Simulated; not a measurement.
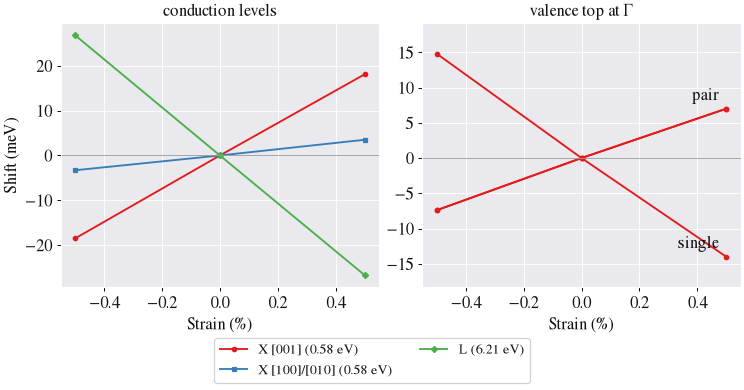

Shifts of the lowest conduction level at the points named, against the centre of the valence top at Γ (unstrained energies in the legend), and the splitting of that top about its centre. Directions are on the cubic axes. The lowest empty level at Γ is degenerate or close to the next one, and isn't followed.

System: rocksalt YN, space group Fm-3m (No. 225), 2 atoms in the primitive cell, in a cell relaxed beforehand; cubic a = 4.896 Å. Here the cell is stretched along z by ±0.5 %, with x and y held, and the atoms are carried along without relaxing. Level of theory: r2SCAN, built-in PAW set, no spin polarisation, no spin-orbit coupling, 8×8×8 k mesh, 500 eV cutoff, fixed occupations.

> How fast does each conduction level move?

For each 1 % of strain: +37 meV at X [001], +7 meV at X [100]/[010] and −54 meV at L.

> What shear deformation potential follows for the X valleys?

For the X valleys E[001] − E[100] = Ξu (εzz − εxx), and the splitting is +30 meV for 1 %, so Ξu = 3.0 eV.

> How does the valence top split?

The threefold valence top splits at 43 meV for each 1 % of strain; under tension the single level lies below the pair. With E(single) − E(pair) = 3b (εzz − εxx), b = −1.44 eV.

The PAW data sets were made with another functional. LDA, GGA and most meta-GGA functionals understate gaps. Spin-orbit coupling, left out here, splits this threefold top even without strain.

Time and hardware: 3 timed runs behind this (inputs of 2 atoms) took 2.9 to 4.2 s of wall time each, on one thread of Arm Neoverse V2. Launch command: `dft run input.yaml --threads 1 --pin off --max-ram 3072MiB --backend cpu --events-out ev --progress --plain --runs-dir out`. The hosts were shared, and the program was a development build.
